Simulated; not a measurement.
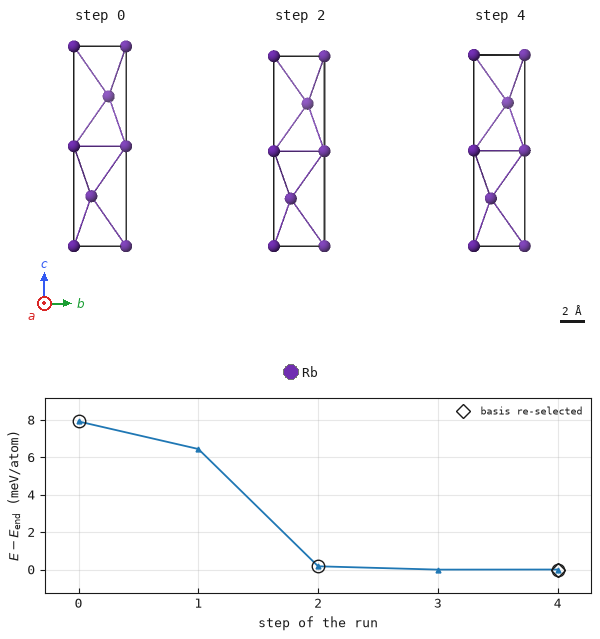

Frames of a relaxation of crystalline Rb (set up in P6_3/mmc), marked on the history of the run. The picture is a ball-and-stick view of the cell of the calculation, seen along the a axis.

Level of theory: DFT PBE+D3(BJ), scalar-relativistic, plane waves, PAW.

Input file:
```yaml
crystal:
  lattice:
    - [5.0887797778, 0.0, 0.0]
    - [-2.5443898889, 4.4070125619, 0.0]
    - [0.0, 0.0, 16.88372588]
  atoms:
    - { symbol: Rb, position: [0.0, 0.0, 0.0] }
    - { symbol: Rb, position: [0.33333333, 0.66666667, 0.75] }
    - { symbol: Rb, position: [0.0, 0.0, 0.5] }
    - { symbol: Rb, position: [0.66666667, 0.33333333, 0.25] }
basis:
  ecutwfc: 420
kpoints:
  mp_grid: { grid: [12, 12, 4] }
hamiltonian:
  xc: pbe
  dispersion: d3bj
scf:
  occupations: { method: gaussian, width: 0.1 }
output:
  forces: true
  stress: true
  eigenvalues: true
  write_density: true
  write_potential: true
  elf: true
  volumetric_format: npy
relax:
  adjacent_minimum: "off"
  f_tol: 0.005
  max_steps: 80
  cell: { stress_tol: 0.05 }
```

Run as
```bash
dft run input.yaml --threads 1 --pin off --max-ram 2560MiB --backend cpu --events-out ev --progress --plain --runs-dir out
```

Question: What happens along the run?

Answer: After 3 accepted moves (4 points after the start) the energy has fallen by 7.9 meV per atom. All forces vanish by symmetry, so only the cell relaxes. Pressure: −0.25 GPa at the start and 0.00 GPa at the end. The SCF was repeated once at an unchanged geometry on a basis and grid sized afresh for the cell, which shifted the energy by less than 0.05 meV per atom at most. The atoms keep their places relative to the cell (all moves are under 0.005 Å). Cell: a = b 5.089 → 4.956 Å (−2.6 %), c 16.884 → 16.161 Å (−4.3 %). Volume −9.2 %. Near-neighbour distances that change, for instance: Rb1–Rb2 5.143 → 4.951 Å, Rb1–Rb1 5.089 → 4.956 Å. The space group stays P6_3/mmc (No. 194). The run took 100 s on 1 thread of Arm Neoverse V2 (shared host), peak memory 0.71 GiB. Energy changes below include the shifts from bases selected anew. From step 0 to 2: volume −10.7 %, energy −7.7 meV per atom. From step 2 to 4: volume +1.6 %, energy −0.2 meV per atom.
